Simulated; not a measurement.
A periodic structure is given below.

```
CELL_PARAMETERS angstrom
5.46500 0.00000 0.00000
0.00000 5.46500 0.00000
0.00000 0.00000 5.46500
ATOMIC_POSITIONS crystal
Ho 0.00000 0.00000 0.00000
S 0.50000 0.00000 0.00000
Ho 0.00000 0.50000 0.50000
S 0.50000 0.50000 0.50000
Ho 0.50000 0.00000 0.50000
S 0.00000 0.00000 0.50000
Ho 0.50000 0.50000 0.00000
S 0.00000 0.50000 0.00000
```

Question: Describe what this structure looks like.

Answer: The structure is one of HoS. Symmetry: Fm-3m (No. 225), face-centred cubic lattice. The arrangement is known as rock salt (NaCl type). Content of the cell: 4 Ho, 4 S (Z = 4). Around each Ho lie six S in an octahedral arrangement at 2.73 Å. The coordination shell of S holds six Ho in an octahedral arrangement at 2.73 Å. The bonds build a three-dimensional framework.

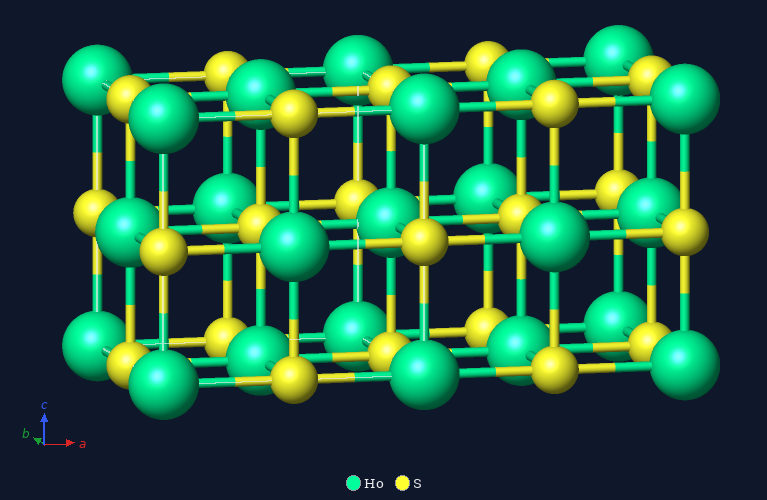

Structure drawing (ball-and-stick), viewed slightly off an axis. The solid box is one conventional unit cell, and 2×1×1 cells are shown.

The initial geometry was a structure as deposited in the Crystallography Open Database. Earlier steps of the study may have refined or changed the cell and positions. The program was used for an electronic-structure calculation on it.

The run behind this (2 atoms in its input) took 2.3 min on 2 threads of AMD EPYC 9R14 (Zen 4), with a peak memory of 0.83 GiB. Command: `dft run input.yaml --threads 2 --pin off --max-ram 4096MiB --backend cpu --events-out ev --progress --plain --runs-dir out`. The host was shared with other jobs. The program was a development build.
